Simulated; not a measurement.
System: NaI, space group Fm-3m (No. 225).

The given structure:
```
CELL_PARAMETERS angstrom
0.00000 3.23640 3.23640
3.23640 0.00000 3.23640
3.23640 3.23640 0.00000
ATOMIC_POSITIONS crystal
Na 0.00000 0.00000 0.00000
I 0.50000 0.50000 0.50000
```

Method: all atoms of one element of a crystal moved along a line, all else fixed, by plane-wave density functional theory with PAW datasets, free energies less that of the undisturbed cell; scalar-relativistic. Level: PBEsol, no spin polarisation.

wave cutoff 420 eV; k mesh 6×6×6; occupations Gaussian; smearing width 0.05 eV; k shift (0, 0, 0) (mesh steps); start as given; moved element I; direction (0, 1, 0) (Cartesian unit vector).

The points at displacement −0.375, −0.125, 0.25 and 0.5 follow from computed ones by symmetry.

Describe the result: the energy change and force along the direction (sum over moved atoms) against displacement. The displacement takes the values −0.5000, −0.3750, −0.2500, −0.1250, 0.0000, 0.0625, 0.1250, 0.1875, 0.2500, 0.3125, 0.3750, 0.4375, 0.5000 Å.

The energy rises on both sides of the starting structure, which is therefore the lowest of these points. The energy change is 0.1603 eV/cell at displacement −0.5000 Å and 0.1603 eV/cell at 0.5000 Å; the lowest computed point is at displacement 0.0000 Å (0.0000 eV/cell). The force along the direction (sum over moved atoms) falls from 0.88 eV/Å at displacement −0.5000 Å to −0.88 eV/Å at 0.5000 Å, and changes sign near 0.00 Å. The harmonic force constant k (E = k x²/2 near the start) is 0.835 eV/Å².

```tsv
displacement (Å)	energy change (eV/cell)	force along the direction (sum over moved atoms) (eV/Å)
-0.5000	0.1603	0.88
-0.3750	0.0759	0.50
-0.2500	0.0294	0.26
-0.1250	0.0067	0.11
0.0000	0.0000	0.00
0.0625	0.0016	-0.05
0.1250	0.0067	-0.11
0.1875	0.0157	-0.18
0.2500	0.0294	-0.26
0.3125	0.0490	-0.37
0.3750	0.0759	-0.50
0.4375	0.1122	-0.67
0.5000	0.1603	-0.88
```

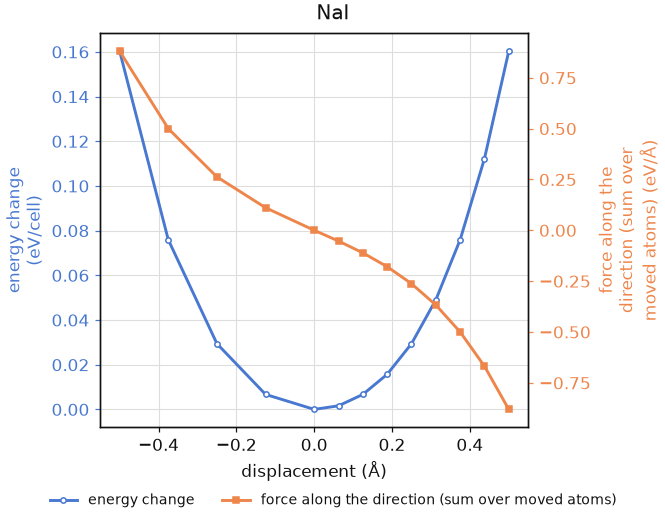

Note: reference crystal is not relaxed.

Time and hardware: 9 of the runs behind this (PBEsol single point; inputs of 2 atoms) needed 1.3 to 3.1 s of wall time each (median 3 s), on one thread (processor not recorded). Launch command: `dft run input.yaml --threads 1 --pin off --max-ram 1228MiB --backend cpu --events-out ev --progress --plain --runs-dir out`. The program was a development build.
